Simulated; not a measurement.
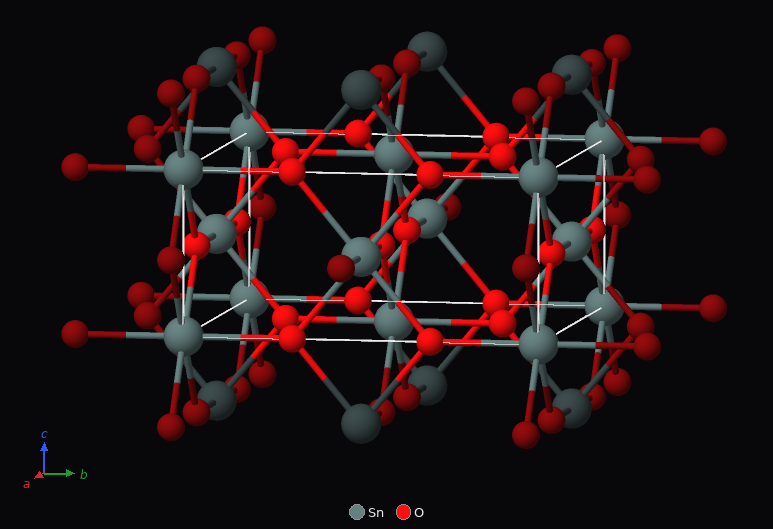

View slightly off an axis, drawn as a ball-and-stick model. Lines trace the edges of the conventional unit cell. Atoms just outside the outline that bond to atoms inside are added, in fainter colours.

SnO2, space group Cmmm (No. 65), a = 6.574 Å, b = 6.890 Å, c = 3.200 Å, α = 90.00°, β = 90.00°, γ = 90.00°. The structure was taken from a structure based on an entry of the Crystallography Open Database. The cell was then strained or its atoms displaced on purpose. It went into a calculation with the program.

This one geometry was computed with an electronic-structure code (DFT, plane waves, PAW) at three levels of theory: HSE06, r2SCAN and PBE. It was relaxed with r2SCAN and then strained.

### Which level gives the highest pressure at this volume, and what does that say about its equilibrium volume?

Highest: PBE (8.3 GPa), which points to the largest equilibrium volume. Lowest, with the smallest volume: HSE06 (-0.9 GPa). Levels within 0.5 GPa of each other can't be told apart.

### How does the band gap change with the level of theory?

PBE: a gap of 1.10 eV, direct; r2SCAN: a gap of 1.77 eV, direct; HSE06: a gap of 2.84 eV, direct.

### Collect the results in a table.

| level | cutoff (eV) | k-mesh of the run's cell | gap (eV) | pressure (GPa) |
| --- | --- | --- | --- | --- |
| HSE06 | 420 | 4×4×4 | 2.84 | -0.9 |
| r2SCAN | 500 | 6×6×8 | 1.77 | 0.6 |
| PBE | 420 | 6×6×8 | 1.10 | 8.3 |

Gaps are taken on the k-mesh, the band path or extra points of each run.

Wall times with 6 atoms in the input: PBE single point, 3.9 s; r2SCAN single point, 9.1 s; HSE06 single point, 77 s. They ran on 4 threads of Intel Xeon Platinum 8259CL (Skylake/Cascade Lake). Launch command: `dft run input.yaml --threads 4 --pin off --max-ram 4608MiB --backend cpu --events-out ev --progress --plain --runs-dir out`. The times give a sense of scale, and aren't a controlled comparison. The hosts were shared, so the times are rough. The program was a development build.
